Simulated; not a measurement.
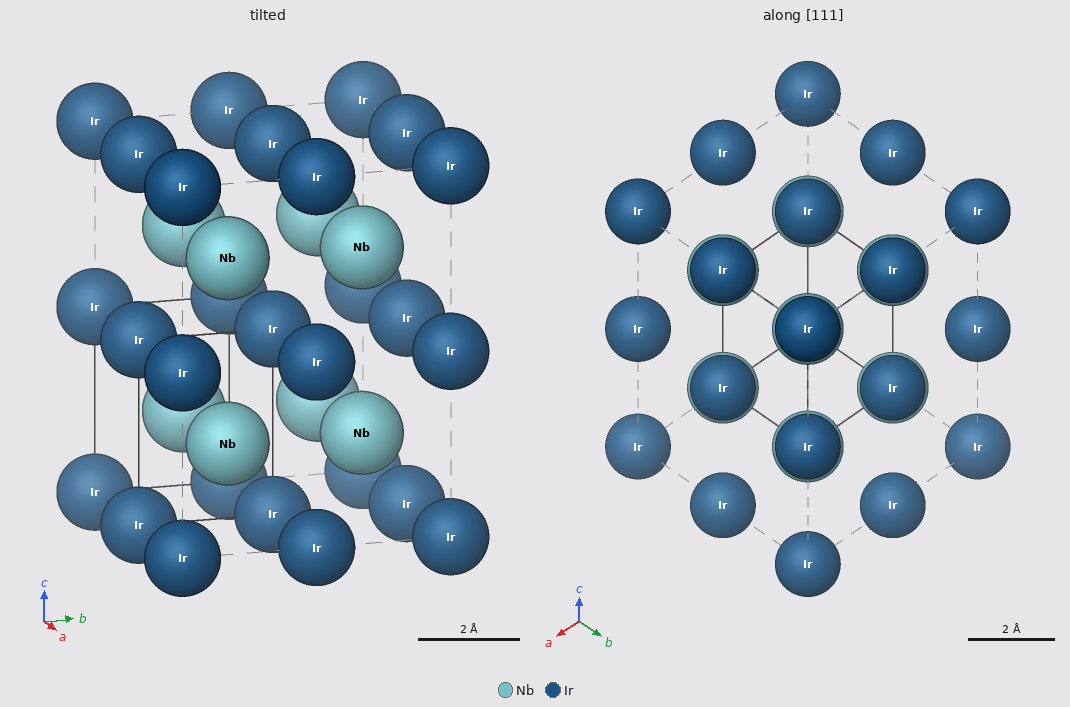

A spheres-only rendering, viewed slightly off an axis and along [111]. The structure is repeated 2×2×2 times; solid lines mark one conventional unit cell.

Explain the picture.

- The solid is NbIr.
- The atoms follow space group P4/mmm (No. 123); the Bravais lattice is primitive tetragonal.
- Its structure type: CuAu (L1₀) type.
- Cell content 1 Nb, 1 Ir; Z = 1.
- Nb bonds to eight Ir and four Nb in a cuboctahedral arrangement (about 2.8 Å to Ir, 2.8 Å to Nb). Around each Ir lie eight Nb and four Ir in a cuboctahedral arrangement (about 2.8 Å to Nb, 2.8 Å to Ir).

Origin of the cell: a structure as deposited in the Crystallography Open Database. The cell was then strained or its atoms displaced on purpose. It went into a calculation with the program.

At this level of theory the cell isn't at rest (compressed, at 16 GPa), so its distances can differ from those at equilibrium, the more so the softer the solid.

The run behind this (2 atoms in its input) took 77 s on one thread of Intel Xeon Platinum 8488C (Sapphire Rapids), with a peak memory of 1.1 GiB. The host was shared, and the program was a development build.
